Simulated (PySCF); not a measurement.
# AgBr: converge calculation

AgBr (2 atoms in the cell), computed with Kohn-Sham DFT of a periodic cell in Gaussian orbitals, PBE, DZVP-MOLOPT-GGA/GTH-GGA (UZH), no spin polarisation (PySCF 2.14.0).

The structure derives from an entry of the Crystallography Open Database. It belongs to a series of runs on one base structure; here: basis = DZVP-MOLOPT-GGA/GTH-GGA (UZH).

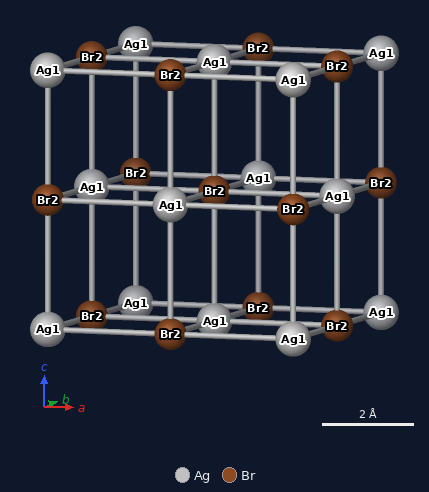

The structure as given in the input (ball-and-stick view of the cell 4 times as large as that of the calculation, set on its symmetry axes, seen slightly off an axis; atoms are numbered from 1 in the order of the input). An atom can appear more than once, as a periodic image.

Input:
```python
import json
import numpy as np
from pyscf.pbc import gto, scf, dft, df

cell = gto.Cell()
cell.basis = {'Ag': 'DZVP-MOLOPT-GGA-GTH-q11', 'Br': 'DZVP-MOLOPT-GGA-GTH-q7'}
cell.pseudo = {'Ag': 'GTH-GGA-q11', 'Br': 'GTH-GGA-q7'}
cell.fromfile('AgBr.xyz')
cell.ke_cutoff = 74  # hartree
cell.exp_to_discard = 0.02
cell.precision = 1e-08
cell.space_group_symmetry = True
cell.symmorphic = False
cell.max_memory = 2940  # MB
cell.verbose = 4
cell.build()

res = {}
kpts = cell.make_kpts([3, 3, 3], space_group_symmetry=True, time_reversal_symmetry=True)
cell.space_group_symmetry = False  # the mesh holds the operations; no search on the supercells of the integral code
mf = dft.KRKS(cell, kpts, xc='pbe')
mf = mf.multigrid_numint()
mf = mf.smearing(sigma=0.00183747, method='fermi')  # hartree
mf.conv_tol = 1e-07
mf.max_cycle = 60

mf.kernel()
res.update(converged=bool(mf.converged), e_tot=mf.e_tot, nelec=cell.nelectron, nao=cell.nao, mesh=list(map(int, cell.mesh)), a=cell.lattice_vectors().tolist(), coords=cell.atom_coords().tolist(),
           mo_energy=[np.real(x).tolist() for x in mf.mo_energy], mo_occ=[np.real(x).tolist() for x in mf.mo_occ])
res.update(e_free=mf.e_free, e_zero=mf.e_zero)
res.update(kpts=kpts.kpts_scaled_ibz.tolist(), weights=kpts.weights_ibz.tolist())
res['parts'] = {k: float(np.real(v)) for k, v in mf.scf_summary.items() if np.isscalar(v)}
json.dump(res, open('results.json', 'w'))
if not mf.converged:
    raise SystemExit('SCF not converged')

print('levels (eV)')
for i, kp in enumerate(res['kpts'][:40]):
    print('k %7.4f %7.4f %7.4f  ' % tuple(kp), ' '.join('%.3f' % (x * 27.211386) for x in res['mo_energy'][i][:14]))

mf = mf.to_khf()  # unfold to the whole mesh
kpts = mf.kpts
# Mulliken populations
dm, s = np.asarray(mf.make_rdm1()), np.asarray(mf.get_ovlp())
sites = cell.aoslice_by_atom()[:, 2:]
tot = np.einsum('kij,kji->i', dm, s).real / len(kpts)
res['mulliken'] = [cell.atom_charge(i) - tot[a0:a1].sum() for i, (a0, a1) in enumerate(sites)]
print('Mulliken charges', np.round(res['mulliken'], 5))
res['meta_lowdin'] = mf.mulliken_meta()[1].tolist()
res['done'] = True
json.dump(res, open('results.json', 'w'))
```

File AgBr.xyz:
```
2
Lattice="0.0000000000 2.8701500000 2.8701500000 2.8701500000 0.0000000000 2.8701500000 2.8701500000 2.8701500000 0.0000000000" Properties=species:S:1:pos:R:3 pbc="T T T"
Ag     0.0000000000      0.0000000000      0.0000000000
Br     2.8701500000      2.8701500000      2.8701500000
```

Launched with:
```bash
OMP_NUM_THREADS=2 python -u run.py > log
```

Output:
```
Discarded 0 diffused primitive functions, 0 contracted functions
time reversal: False
k-points in IBZ                         weights
  0:  0.000000,  0.000000,  0.000000    1/27
  1:  0.666667,  0.666667,  0.000000    6/27
  2:  0.666667,  0.666667,  0.333333    12/27
  3:  0.666667,  0.666667,  0.666667    8/27

******** <class 'pyscf.pbc.scf.smearing.SmearingKsymAdaptedKRKS'> ********
method = SmearingKsymAdaptedKRKS
initial guess = minao
damping factor = 0
level_shift factor = 0
DIIS = <class 'pyscf.scf.diis.CDIIS'>
diis_start_cycle = 1
diis_space = 8
diis_damp = 0
SCF conv_tol = 1e-07
SCF conv_tol_grad = None
SCF max_cycles = 60
direct_scf = True
direct_scf_tol = 1e-13

******** PBC SCF flags ********
N kpts (BZ) = 27
N kpts (IBZ) = 4
Exchange divergence treatment (exxdiv) = ewald
    madelung (= occupied orbital energy shift) = 0.14088720826625983
    Total energy shift due to Ewald probe charge = -1/2 * Nelec*madelung = -1.2679848744
DF object = <pyscf.pbc.df.fft.FFTDF object>
XC functionals = pbe
small_rho_cutoff = 0
Uniform grid, mesh = [31 31 31]
Set gradient conv threshold to 0.000316228
nelec by numeric integration = 18.00000442964551
init E= -49.6203993976771
    sigma = 0.00183747  Optimized mu = 0.340878674899  entropy = 0.572216330239
nelec by numeric integration = 18.000000000000004
    Total E(T) = -49.4408325504412  Free energy = -49.4418839807816  E0 = -49.4413582656114
cycle= 1 E= -49.4408325504412  delta_E= 0.18  |g|= 2.66  |ddm|= 8.59
    sigma = 0.00183747  Optimized mu = 0.390912768048  entropy = 0.368534080182
nelec by numeric integration = 17.99999999999978
    Total E(T) = -48.76043571051  Free energy = -48.7611128808263  E0 = -48.7607742956682
cycle= 2 E= -48.76043571051  delta_E= 0.68  |g|= 3.84  |ddm|= 13.4
    sigma = 0.00183747  Optimized mu = 0.244399812054  entropy = 7.11220581852e-06
nelec by numeric integration = 17.999999999999982
    Total E(T) = -50.512423455251  Free energy = -50.5124234683195  E0 = -50.5124234617852
cycle= 3 E= -50.512423455251  delta_E= -1.75  |g|= 0.546  |ddm|= 12.4
    sigma = 0.00183747  Optimized mu = 0.273018847539  entropy = 0.0153849260957
nelec by numeric integration = 17.999999999999964
    Total E(T) = -50.5608376151269  Free energy = -50.560865884467  E0 = -50.5608517497969
cycle= 4 E= -50.5608376151269  delta_E= -0.0484  |g|= 0.107  |ddm|=  1.4
    sigma = 0.00183747  Optimized mu = 0.257526892004  entropy = 0.000405034410887
nelec by numeric integration = 17.99999999999997
    Total E(T) = -50.5628553409496  Free energy = -50.5628560851882  E0 = -50.5628557130689
cycle= 5 E= -50.5628553409496  delta_E= -0.00202  |g|= 0.0225  |ddm|= 0.488
    sigma = 0.00183747  Optimized mu = 0.25809507147  entropy = 0.000581334447639
nelec by numeric integration = 17.99999999999998
    Total E(T) = -50.5629392817377  Free energy = -50.5629403499223  E0 = -50.56293981583
cycle= 6 E= -50.5629392817377  delta_E= -8.39e-05  |g|= 0.000136  |ddm|= 0.0482
    sigma = 0.00183747  Optimized mu = 0.258099543728  entropy = 0.000579500242442
nelec by numeric integration = 17.99999999999997
    Total E(T) = -50.5629392878674  Free energy = -50.5629403526818  E0 = -50.5629398202746
cycle= 7 E= -50.5629392878674  delta_E= -6.13e-09  |g|= 8.31e-06  |ddm|= 0.000448
    sigma = 0.00183747  Optimized mu = 0.258099675512  entropy = 0.000579505807362
nelec by numeric integration = 17.99999999999997
    Total E(T) = -50.5629392877342  Free energy = -50.5629403525587  E0 = -50.5629398201464
Extra cycle  E= -50.5629392877342  delta_E= 1.33e-10  |g|= 8.79e-06  |ddm|= 3.44e-05
converged SCF energy = -50.5629392877342
levels (eV)
k  0.0000  0.0000  0.0000   -8.281 4.152 4.152 4.169 4.169 4.169 4.835 4.835 4.835 7.417 19.341 19.341 19.341 22.819
k  0.6667  0.6667  0.0000   -7.904 2.204 3.801 3.802 3.958 4.272 4.865 4.865 5.136 9.494 14.747 17.786 17.786 18.702
k  0.6667  0.6667  0.3333   -7.785 2.230 2.751 2.871 4.395 4.491 4.824 4.923 6.156 10.653 13.796 15.504 15.648 22.793
k  0.6667  0.6667  0.6667   -7.958 2.047 2.902 2.903 4.395 4.395 4.696 6.491 6.491 10.351 14.154 14.955 14.955 22.127
Mulliken charges [ 0.41014 -0.41014]
 ** Mulliken pop on meta-lowdin orthogonal AOs **
 ** Mulliken pop  **
pop of  0 Ag 5s           0.26143
pop of  0 Ag 6s           0.00511
pop of  0 Ag 5px          0.00419
pop of  0 Ag 5py          0.00419
pop of  0 Ag 5pz          0.00419
pop of  0 Ag 6px          0.00405
pop of  0 Ag 6py          0.00405
pop of  0 Ag 6pz          0.00405
pop of  0 Ag 4dxy         1.99488
pop of  0 Ag 4dyz         1.99488
pop of  0 Ag 4dz^2        1.98609
pop of  0 Ag 4dxz         1.99488
pop of  0 Ag 4dx2-y2      1.98609
pop of  0 Ag 5dxy         0.00353
pop of  0 Ag 5dyz         0.00353
pop of  0 Ag 5dz^2        0.00142
pop of  0 Ag 5dxz         0.00353
pop of  0 Ag 5dx2-y2      0.00142
pop of  0 Ag 4f-3         0.00142
pop of  0 Ag 4f-2         0.00124
pop of  0 Ag 4f-1         0.00135
pop of  0 Ag 4f+0         0.00152
pop of  0 Ag 4f+1         0.00135
pop of  0 Ag 4f+2         0.00126
pop of  0 Ag 4f+3         0.00142
pop of  1 Br 4s           1.82087
pop of  1 Br 5s           0.13859
pop of  1 Br 4px          1.80459
pop of  1 Br 4py          1.80459
pop of  1 Br 4pz          1.80459
pop of  1 Br 5px          0.11350
pop of  1 Br 5py          0.11350
pop of  1 Br 5pz          0.11350
pop of  1 Br 4dxy         0.00194
pop of  1 Br 4dyz         0.00194
pop of  1 Br 4dz^2        0.00472
pop of  1 Br 4dxz         0.00194
pop of  1 Br 4dx2-y2      0.00472
 ** Mulliken atomic charges  **
charge of    0Ag =      0.72896
charge of    1Br =     -0.72896
```

Summary:

| quantity | value |
| --- | --- |
| outcome | converged |
| space group (tolerance 0.01 Å) | Fm-3m (225) |
| electrons treated | 18 |
| free energy | −1375.8877 eV |
| total energy | −1375.8877 eV |
| Fermi energy | 7.023 eV |
| gap on the k-point mesh | 0.93 eV |
| hardware | 2 threads of Intel Xeon @ 2.50GHz (Skylake/Cascade Lake), 12 GiB of memory available, shared host |
| wall time | 58 s (CPU time 1.9 min) |
| peak memory | 0.62 GiB |

Remarks:

So coarse a mesh can miss the band edges, so the true gap of this method can be much smaller, or zero. The k-point mesh is coarse for a cell of this size, so the results may not be converged.
